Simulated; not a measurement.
Run report: Ga16N15, geometry relaxation (part 3 of 3)

Continued. System: Ga16N15 (defect cell, 31 atoms in the cell). Method: DFT PBE, scalar-relativistic, plane waves, PAW, spin-polarised; cutoff 420 eV, 2×2×2 k-mesh, Gaussian smearing of 0.01 eV, collinear spins. The structure derives from a Materials Project entry. It belongs to a series of runs on one base structure; here: N vacancy (site c), charge +0, atoms relaxed at the host's cell.

Output, continued:
```
--- Relaxed structure (5 steps of the walk, 4 accepted, 0 SCFs on fresh bases) ---
  F+E_penalty+E_count = -66299.06414697 eV   max|allowed force component| = 2.348e-2 eV/Å
  atoms:
    - { symbol: Ga, position: [0.7587555790530494, 0.5032198612388536, 0.758471431564478] }
    - { symbol: Ga, position: [0.000907552251933031, 0.5013960126489027, 0.49983848316640983] }
    - { symbol: Ga, position: [0.7506732291490337, 0.7508442641644291, 0.5021672020260574] }
    - { symbol: Ga, position: [0.250399649321183, 0.5029565798712711, 0.25010656245706747] }
    - { symbol: Ga, position: [-0.005637115063394427, 0.7507630279156858, 0.24185595523139003] }
    - { symbol: Ga, position: [0.7498189693197865, 0.0005151766313524486, 0.250292142914481] }
    - { symbol: Ga, position: [0.5001354734858287, 0.5013500174420286, 0.0006329403609888517] }
    - { symbol: Ga, position: [0.24260020943456245, 0.750909942731093, -0.005735506781538002] }
    - { symbol: Ga, position: [0.006258915115990808, -0.00047262647170106875, 0.005998167895471006] }
    - { symbol: Ga, position: [0.7503315942051251, 0.2502618164877737, -0.0002588115575418437] }
    - { symbol: Ga, position: [0.5024205137395255, 0.7508311942691748, 0.7502648425663117] }
    - { symbol: Ga, position: [0.25058079855643856, 0.0004808706469514312, 0.7494165685862643] }
    - { symbol: Ga, position: [-3.3781331814281e-5, 0.25024205150831447, 0.7500003718060939] }
    - { symbol: Ga, position: [0.49843161239028727, -0.0007725836566606868, 0.49820876372124556] }
    - { symbol: Ga, position: [0.25123582792256804, 0.2516806344822715, 0.5005514688709976] }
    - { symbol: Ga, position: [0.5007438839021662, 0.251680728360029, 0.2509258986286477] }
    - { symbol: N, position: [0.2510494593585072, 0.7509328872513452, 0.7476519855411643] }
    - { symbol: N, position: [0.0015443970035339816, -0.00020919603057434344, 0.7529533689687602] }
    - { symbol: N, position: [0.5005390210719103, 0.7510229967833295, 0.5002225187286985] }
    - { symbol: N, position: [0.24764961330152385, -0.0008215342788688712, 0.4962071917369563] }
    - { symbol: N, position: [0.0005146456914665448, 0.2509777755410983, 0.5001764084335943] }
    - { symbol: N, position: [0.7480611884380293, 0.7509654061632255, 0.25078252803328793] }
    - { symbol: N, position: [0.49645145678444913, -0.0008672718818802383, 0.24728832972931286] }
    - { symbol: N, position: [0.25300878190106113, 0.2540144096933773, 0.25271902210968045] }
    - { symbol: N, position: [-0.0005595207684576109, 0.5025676802310763, 0.24803544459817703] }
    - { symbol: N, position: [0.7531689720723086, -0.000231518679363385, 0.0012278442212578233] }
    - { symbol: N, position: [0.500412139702792, 0.25093144883065704, 0.0001622739145733798] }
    - { symbol: N, position: [0.248266189698365, 0.5025322790855877, -0.0009042683674773677] }
    - { symbol: N, position: [0.7498587777319815, 0.24785088848988124, 0.7496054018778577] }
    - { symbol: N, position: [0.5043215743593142, 0.5020308162821046, 0.752356570753808] }
    - { symbol: N, position: [0.7526727465009465, 0.5020881622492352, 0.5042066192635252] }
--- Löwdin populations: 31 sites ---
  site symbol       q [e]    m [muB]
     0     Ga     12.4448     0.0000
     1     Ga     12.2544     0.0000
     2     Ga     12.2582    -0.0000
     3     Ga     12.2582    -0.0000
     4     Ga     12.4447     0.0000
     5     Ga     12.2545     0.0000
     6     Ga     12.2545     0.0000
     7     Ga     12.4436     0.0000
     8     Ga     12.4413     0.0000
     9     Ga     12.2546     0.0000
    10     Ga     12.2581    -0.0000
    11     Ga     12.2544     0.0000
    12     Ga     12.2545     0.0000
    13     Ga     12.2582    -0.0000
    14     Ga     12.2544     0.0000
    15     Ga     12.2545     0.0000
    16      N      5.7079     0.0000
    17      N      5.7039    -0.0000
    18      N      5.7174     0.0000
    19      N      5.7038    -0.0000
    20      N      5.7148    -0.0000
    21      N      5.7079     0.0000
    22      N      5.7038    -0.0000
    23      N      5.7079     0.0000
    24      N      5.7039    -0.0000
    25      N      5.7039    -0.0000
    26      N      5.7148    -0.0000
    27      N      5.7039    -0.0000
    28      N      5.7079     0.0000
    29      N      5.7039    -0.0000
    30      N      5.7038    -0.0000
  spilling = 0.001934 (of n_electrons = 283.000000)
```

File populations.tsv:
```
# site	symbol	l	j	q_up	q_dn
# orbitals = lowdin
# n_electrons = 283.000000
# spilling = 0.001934
0	Ga	0_4S	-	0.472956	0.472956
0	Ga	1_4P	-	0.759119	0.759119
0	Ga	2_3D	-	4.990331	4.990331
1	Ga	0_4S	-	0.423250	0.423250
1	Ga	1_4P	-	0.714126	0.714126
1	Ga	2_3D	-	4.989842	4.989842
2	Ga	0_4S	-	0.424500	0.424500
2	Ga	1_4P	-	0.714838	0.714838
2	Ga	2_3D	-	4.989738	4.989738
3	Ga	0_4S	-	0.424499	0.424499
3	Ga	1_4P	-	0.714879	0.714879
3	Ga	2_3D	-	4.989737	4.989737
4	Ga	0_4S	-	0.473084	0.473084
4	Ga	1_4P	-	0.758951	0.758951
4	Ga	2_3D	-	4.990332	4.990332
5	Ga	0_4S	-	0.423329	0.423329
5	Ga	1_4P	-	0.714055	0.714055
5	Ga	2_3D	-	4.989850	4.989850
6	Ga	0_4S	-	0.423278	0.423278
6	Ga	1_4P	-	0.714148	0.714148
6	Ga	2_3D	-	4.989844	4.989844
7	Ga	0_4S	-	0.472854	0.472854
7	Ga	1_4P	-	0.758615	0.758615
7	Ga	2_3D	-	4.990309	4.990309
8	Ga	0_4S	-	0.472301	0.472301
8	Ga	1_4P	-	0.758108	0.758108
8	Ga	2_3D	-	4.990265	4.990265
9	Ga	0_4S	-	0.423313	0.423313
9	Ga	1_4P	-	0.714131	0.714131
9	Ga	2_3D	-	4.989847	4.989847
10	Ga	0_4S	-	0.424473	0.424473
10	Ga	1_4P	-	0.714867	0.714867
10	Ga	2_3D	-	4.989734	4.989734
11	Ga	0_4S	-	0.423286	0.423286
11	Ga	1_4P	-	0.714086	0.714086
11	Ga	2_3D	-	4.989845	4.989845
12	Ga	0_4S	-	0.423311	0.423311
12	Ga	1_4P	-	0.714110	0.714110
12	Ga	2_3D	-	4.989847	4.989847
13	Ga	0_4S	-	0.424474	0.424474
13	Ga	1_4P	-	0.714868	0.714868
13	Ga	2_3D	-	4.989737	4.989737
14	Ga	0_4S	-	0.423241	0.423241
14	Ga	1_4P	-	0.714125	0.714125
14	Ga	2_3D	-	4.989840	4.989840
15	Ga	0_4S	-	0.423313	0.423313
15	Ga	1_4P	-	0.714068	0.714068
15	Ga	2_3D	-	4.989849	4.989849
16	N	0_2S	-	0.718922	0.718922
16	N	1_2P	-	2.135046	2.135046
17	N	0_2S	-	0.718730	0.718730
17	N	1_2P	-	2.133230	2.133230
18	N	0_2S	-	0.718594	0.718594
18	N	1_2P	-	2.140093	2.140093
19	N	0_2S	-	0.718756	0.718756
19	N	1_2P	-	2.133155	2.133155
20	N	0_2S	-	0.716780	0.716780
20	N	1_2P	-	2.140627	2.140628
21	N	0_2S	-	0.718935	0.718935
21	N	1_2P	-	2.135018	2.135018
22	N	0_2S	-	0.718744	0.718744
22	N	1_2P	-	2.133174	2.133175
23	N	0_2S	-	0.718936	0.718936
23	N	1_2P	-	2.135034	2.135033
24	N	0_2S	-	0.718712	0.718712
24	N	1_2P	-	2.133230	2.133230
25	N	0_2S	-	0.718707	0.718707
25	N	1_2P	-	2.133264	2.133264
26	N	0_2S	-	0.716799	0.716799
26	N	1_2P	-	2.140606	2.140606
27	N	0_2S	-	0.718708	0.718708
27	N	1_2P	-	2.133247	2.133247
28	N	0_2S	-	0.718932	0.718932
28	N	1_2P	-	2.135021	2.135020
29	N	0_2S	-	0.718756	0.718756
29	N	1_2P	-	2.133175	2.133175
30	N	0_2S	-	0.718758	0.718758
30	N	1_2P	-	2.133156	2.133157
```

Trajectory as extended XYZ (Å, eV, eV/Å), 5 frames, from step=1 to step=5:
```
31
Lattice="-4.5485 -4.5485 4.5485 4.5485 4.5485 4.5485 -4.5485 4.5485 -4.5485" Properties=species:S:1:pos:R:3:forces:R:3 step=1 energy=-66298.89177
Ga   -4.6334    2.3447    2.2943    0.1681  -0.3963   0.2023
Ga    0.0000    4.5485    0.0000    0.1475   0.0234  -0.0748
Ga   -2.2742    2.2742    4.5485    0.0031  -0.0918  -0.1082
Ga    0.0000    2.2742    2.2742    0.0784   0.3268   0.2278
Ga    2.3200    4.5342    2.3498    0.2333  -0.2405  -0.6600
Ga   -4.5485   -2.2742    2.2742   -0.1164  -0.0108  -0.1223
Ga    0.0000    0.0000    4.5485   -0.1757   0.0048   0.1274
Ga    2.3405    2.2213    4.5440   -0.5884   0.8768  -0.2205
Ga    0.0168    0.0901    0.0855    0.2712  -0.8280  -0.7799
Ga   -2.2742   -2.2742    4.5485    0.1870   0.1907   0.1421
Ga   -2.2742    4.5485    2.2742   -0.0069  -0.1961   0.1221
Ga   -4.5485    2.2742   -2.2742   -0.0832   0.0544  -0.0154
Ga   -2.2742    4.5485   -2.2742    0.2504   0.0626   0.0806
Ga   -4.5485    0.0000    0.0000    0.0017  -0.0980   0.0882
Ga   -2.2742    2.2742    0.0000   -0.0379   0.0642  -0.0365
Ga   -2.2742    0.0000    2.2742   -0.1660  -0.0861   0.0119
N    -1.1371    5.6856    1.1371    0.4040  -0.3293   0.3578
N    -3.4114    3.4114   -3.4114   -0.1764   0.0697  -0.0555
N    -1.1371    3.4114    3.4114   -0.0147   0.0325  -0.0365
N    -3.4114    1.1371   -1.1371    0.0756  -0.0384   0.1576
N    -1.1371    3.4114   -1.1371   -0.0530  -0.0287   0.0655
N    -1.1371    1.1371    5.6856    0.0580  -0.0344   0.1605
N    -3.4114   -1.1371    1.1371    0.4025  -0.1672  -0.2906
N    -1.1371    1.1371    1.1371   -0.4793   0.4188   0.4248
N     1.1371    3.4114    1.1371    0.1795   0.0316   0.3045
N    -3.4114   -3.4114    3.4114   -0.0954  -0.0574   0.0352
N    -1.1371   -1.1371    3.4114    0.0562  -0.0236  -0.0545
N     1.1371    1.1371    3.4114    0.1173  -0.0031  -0.0651
N    -5.6856    1.1371    1.1371   -0.1842   0.0206  -0.0445
N    -3.4114    3.4114    1.1371   -0.1364   0.0723   0.1483
N    -3.4114    1.1371    3.4114   -0.3202   0.3805  -0.0922
31
Lattice="-4.5485 -4.5485 4.5485 4.5485 4.5485 4.5485 -4.5485 4.5485 -4.5485" Properties=species:S:1:pos:R:3:forces:R:3 step=2 energy=-66299.01451
Ga   -4.6467    2.3183    2.2989    0.2053  -0.2215   0.0665
Ga    0.0074    4.5474    0.0078   -0.0360   0.0517   0.0156
Ga   -2.2804    2.2798    4.5461   -0.0112   0.0149  -0.0184
Ga    0.0061    2.2849    2.2879    0.0134   0.0377   0.0246
Ga    2.3508    4.5273    2.3146    0.0035  -0.0536  -0.3368
Ga   -4.5444   -2.2629    2.2717   -0.0493  -0.0932   0.0011
Ga    0.0010    0.0055    4.5497   -0.0313   0.0141   0.0575
Ga    2.3469    2.2570    4.5367   -0.3532   0.3955  -0.0378
Ga   -0.0252    0.0451    0.0411    0.1762  -0.3848  -0.3506
Ga   -2.2724   -2.2700    4.5457    0.0418  -0.0121   0.0729
Ga   -2.2825    4.5442    2.2823   -0.0058  -0.0257   0.0331
Ga   -4.5420    2.2674   -2.2680   -0.0542   0.0157  -0.0849
Ga   -2.2710    4.5421   -2.2725    0.0404   0.0741   0.0079
Ga   -4.5383   -0.0031    0.0006   -0.0042  -0.0098  -0.0097
Ga   -2.2822    2.2781    0.0108    0.0522  -0.0648  -0.0055
Ga   -2.2817    0.0072    2.2842    0.0481  -0.0042  -0.0969
N    -1.1374    5.6846    1.1429    0.2731  -0.2458   0.2341
N    -3.4280    3.4170   -3.4188   -0.0136  -0.0496   0.0244
N    -1.1383    3.4172    3.4168    0.0139  -0.0198  -0.0385
N    -3.3867    1.1204   -1.1432   -0.0286   0.0499   0.1390
N    -1.1371    3.4097   -1.1258   -0.0135   0.0290  -0.0431
N    -1.1249    1.1546    5.6773   -0.0347  -0.0897   0.0939
N    -3.3940   -1.1342    1.1327    0.1895  -0.1012  -0.1631
N    -1.1366    1.1397    1.1441   -0.3461   0.3295   0.3260
N     1.1475    3.4094    1.1460    0.1793   0.0948   0.1638
N    -3.4266   -3.4169    3.4178   -0.0025   0.0278  -0.0648
N    -1.1319   -1.1345    3.4085   -0.0148  -0.0187   0.0570
N     1.1520    1.1438    3.4156    0.0533   0.0135  -0.0419
N    -5.6962    1.1267    1.1267   -0.0153   0.0425   0.0286
N    -3.4309    3.4084    1.1535   -0.0705   0.0297   0.0373
N    -3.4253    1.1493    3.4153   -0.2047   0.1748  -0.0899
31
Lattice="-4.5485 -4.5485 4.5485 4.5485 4.5485 4.5485 -4.5485 4.5485 -4.5485" Properties=species:S:1:pos:R:3:forces:R:3 step=3 energy=-66299.06153
Ga   -4.6079    2.2841    2.2899   -0.0419   0.0269  -0.0170
Ga    0.0024    4.5506    0.0110   -0.0571   0.0174  -0.0085
Ga   -2.2839    2.2849    4.5440    0.0267   0.0107   0.0191
Ga    0.0127    2.2888    2.2888   -0.0581  -0.0576  -0.0286
Ga    2.3391    4.5375    2.2804   -0.0039   0.0268   0.0768
Ga   -4.5490   -2.2699    2.2728    0.0001   0.0084   0.0504
Ga    0.0019    0.0089    4.5542    0.0071  -0.0263  -0.0250
Ga    2.3261    2.2882    4.5485    0.1138  -0.0654  -0.0112
Ga   -0.0443   -0.0001    0.0029   -0.1288   0.0170   0.0057
Ga   -2.2731   -2.2763    4.5547    0.0050  -0.0066  -0.0472
Ga   -2.2828    4.5410    2.2882    0.0243   0.0385  -0.0299
Ga   -4.5462    2.2703   -2.2647    0.0069  -0.0127  -0.0049
Ga   -2.2731    4.5521   -2.2736   -0.0060  -0.0221   0.0170
Ga   -4.5365   -0.0050   -0.0019   -0.0109   0.0264  -0.0300
Ga   -2.2743    2.2800    0.0104    0.0197  -0.0436  -0.0066
Ga   -2.2743    0.0073    2.2823    0.0488   0.0161   0.0003
N    -1.1287    5.6767    1.1568   -0.0191  -0.0023  -0.0220
N    -3.4308    3.4159   -3.4157    0.0301  -0.0100  -0.0011
N    -1.1349    3.4147    3.4158   -0.0121  -0.0003   0.0376
N    -3.3835    1.1240   -1.1353   -0.0286   0.0062  -0.0084
N    -1.1378    3.4161   -1.1319    0.0300  -0.0105  -0.0025
N    -1.1281    1.1543    5.6759   -0.0029   0.0022  -0.0080
N    -3.3903   -1.1347    1.1326   -0.0202  -0.0090   0.0079
N    -1.1438    1.1539    1.1562    0.0218  -0.0085   0.0023
N     1.1566    3.4154    1.1507    0.0322   0.0117   0.0210
N    -3.4297   -3.4193    3.4174    0.0022   0.0129   0.0002
N    -1.1349   -1.1357    3.4197   -0.0121   0.0229  -0.0179
N     1.1570    1.1516    3.4181    0.0170   0.0175   0.0212
N    -5.6930    1.1256    1.1284    0.0188   0.0112   0.0131
N    -3.4315    3.4106    1.1551   -0.0115   0.0072   0.0036
N    -3.4322    1.1519    3.4150    0.0088  -0.0047  -0.0069
31
Lattice="-4.5485 -4.5485 4.5485 4.5485 4.5485 4.5485 -4.5485 4.5485 -4.5485" Properties=species:S:1:pos:R:3:forces:R:3 step=4 energy=-66299.02873 accepted=F
Ga   -4.6441    2.2612    2.2770    0.2660   0.2031   0.1043
Ga    0.0044    4.5452    0.0179    0.1081  -0.0770  -0.0223
Ga   -2.2891    2.2919    4.5373   -0.1703   0.0682  -0.0161
Ga    0.0183    2.2936    2.2969    0.1531   0.0432   0.0130
Ga    2.3733    4.5668    2.2767   -0.2771  -0.2012   0.1151
Ga   -4.5450   -2.2647    2.2670    0.1291   0.0825   0.0290
Ga    0.0020    0.0140    4.5497    0.1113  -0.0685  -0.0270
Ga    2.3725    2.2620    4.5578   -0.2603   0.1861  -0.1167
Ga   -0.0931    0.0206    0.0110    0.2505  -0.2000  -0.1158
Ga   -2.2732   -2.2820    4.5500   -0.1143   0.0634  -0.0350
Ga   -2.2891    4.5345    2.2960   -0.1672  -0.0455   0.0197
Ga   -4.5488    2.2666   -2.2630    0.1283   0.0606   0.0222
Ga   -2.2752    4.5454   -2.2812   -0.1282  -0.0877   0.0227
Ga   -4.5309   -0.0119   -0.0109    0.1725  -0.0604  -0.0242
Ga   -2.2756    2.2842    0.0166   -0.1167   0.0702  -0.0130
Ga   -2.2722    0.0130    2.2854   -0.1122  -0.0554   0.0193
N    -1.1213    5.6518    1.1781   -0.0074   0.0599  -0.0723
N    -3.4511    3.4211   -3.4263    0.0601  -0.0156   0.0463
N    -1.1355    3.4144    3.4168   -0.0030  -0.0027   0.0136
N    -3.3762    1.1272   -1.1364   -0.0221   0.0242   0.0016
N    -1.1362    3.4151   -1.1319    0.0122  -0.0040  -0.0012
N    -1.1214    1.1763    5.6566    0.0016  -0.0563   0.0567
N    -3.3692   -1.1410    1.1215   -0.0558   0.0131   0.0528
N    -1.1510    1.1772    1.1775    0.0139  -0.0604  -0.0576
N     1.1777    3.4217    1.1633   -0.0294  -0.0142  -0.0414
N    -3.4439   -3.4224    3.4209    0.0250   0.0427  -0.0027
N    -1.1355   -1.1344    3.4187   -0.0076   0.0070  -0.0105
N     1.1725    1.1532    3.4212   -0.0206  -0.0237   0.0011
N    -5.6989    1.1036    1.1076    0.0035   0.0604   0.0686
N    -3.4495    3.4063    1.1629    0.0335   0.0208  -0.0368
N    -3.4438    1.1532    3.4122    0.0236  -0.0328   0.0067
31
Lattice="-4.5485 -4.5485 4.5485 4.5485 4.5485 4.5485 -4.5485 4.5485 -4.5485" Properties=species:S:1:pos:R:3:forces:R:3 step=5 energy=-66299.06415
Ga   -4.6122    2.2876    2.2902    0.0105  -0.0131  -0.0235
Ga    0.0030    4.5500    0.0112   -0.0009   0.0003  -0.0003
Ga   -2.2833    2.2849    4.5455    0.0053   0.0013   0.0098
Ga    0.0111    2.2864    2.2890   -0.0050  -0.0149  -0.0142
Ga    2.3404    4.5405    2.2891   -0.0179   0.0182  -0.0094
Ga   -4.5466   -2.2697    2.2744    0.0118   0.0028  -0.0047
Ga    0.0026    0.0084    4.5524    0.0022   0.0038   0.0019
Ga    2.3381    2.2859    4.5450    0.0010  -0.0222   0.0112
Ga   -0.0579   -0.0033   -0.0010   -0.0137   0.0101   0.0103
Ga   -2.2734   -2.2757    4.5524   -0.0114  -0.0130  -0.0025
Ga   -2.2827    4.5425    2.2878   -0.0012   0.0105  -0.0038
Ga   -4.5463    2.2711   -2.2668    0.0111   0.0017  -0.0037
Ga   -2.2730    4.5497   -2.2733   -0.0144  -0.0016  -0.0144
Ga   -4.5367   -0.0045   -0.0025   -0.0041  -0.0044   0.0050
Ga   -2.2747    2.2788    0.0108    0.0013  -0.0022   0.0065
Ga   -2.2742    0.0085    2.2811   -0.0056   0.0025   0.0042
N    -1.1270    5.6744    1.1568   -0.0106   0.0041  -0.0068
N    -3.4328    3.4168   -3.4187    0.0150  -0.0049   0.0164
N    -1.1359    3.4146    3.4175    0.0016  -0.0006   0.0037
N    -3.3872    1.1268   -1.1343    0.0006   0.0012  -0.0047
N    -1.1358    3.4143   -1.1311    0.0047  -0.0001  -0.0004
N    -1.1275    1.1539    5.6776   -0.0030  -0.0040  -0.0064
N    -3.3868   -1.1373    1.1294   -0.0163   0.0069   0.0111
N    -1.1449    1.1541    1.1567    0.0146   0.0050  -0.0010
N     1.1603    3.4166    1.1552    0.0073   0.0014   0.0007
N    -3.4324   -3.4212    3.4191    0.0136   0.0132  -0.0012
N    -1.1355   -1.1340    3.4167   -0.0036   0.0033   0.0005
N     1.1606    1.1524    3.4191   -0.0002   0.0020   0.0032
N    -5.6929    1.1262    1.1285    0.0061   0.0057   0.0088
N    -3.4325    3.4117    1.1553   -0.0036  -0.0003   0.0018
N    -3.4331    1.1536    3.4139    0.0052  -0.0129   0.0018
```

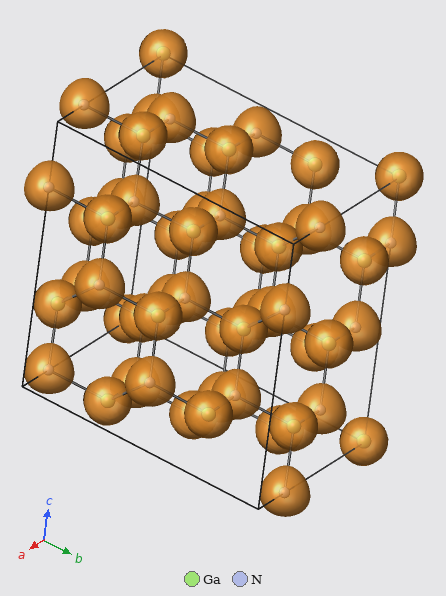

**Figure 1.** Isosurface of the valence charge density (pseudo) at 1 e/Å³ (orange), seen slightly off an axis. Sticks mark near contacts. The outline is the calculation cell. At this value the density breaks into separate islands; it holds about 70 % of the electrons treated as valence (semicore included). It is pinched off along the Ga–N (1.96 Å) contacts. On the grid the lowest density along these lines, outside the cores, is 0.7 e/Å³ (Ga–N, 1.96 Å). The fields are those of the smooth PAW valence density.

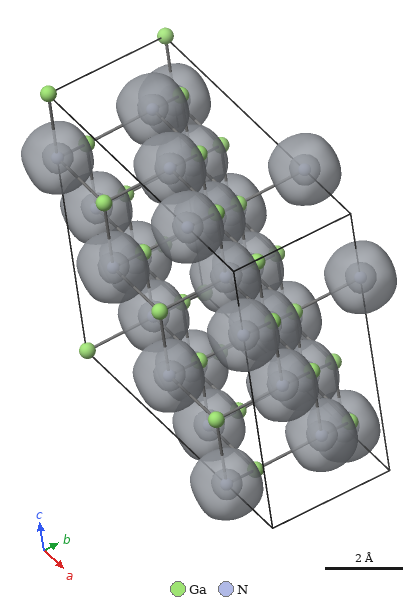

**Figure 2.** Isosurface of the ELF at 0.65 (grey), seen slightly off an axis. Only the valence region is drawn (cores and ρ < 0.01 e/Å³ removed). Sticks mark near contacts. The outline is the calculation cell. Profiles from the grid: Ga–N (1.96 Å): the ELF is about 0.50 at the midpoint.

Time and hardware: the PBE relaxation behind this (31 atoms in its input) needed 3.1 min of wall time on 4 threads of Arm Neoverse V1, with a peak memory of 1.6 GiB. Launch command: `dft run input.yaml --threads 4 --pin off --max-ram 10240MiB --backend cpu --events-out ev --progress --plain --runs-dir out`. The machine was shared with other jobs. The program was a development build.
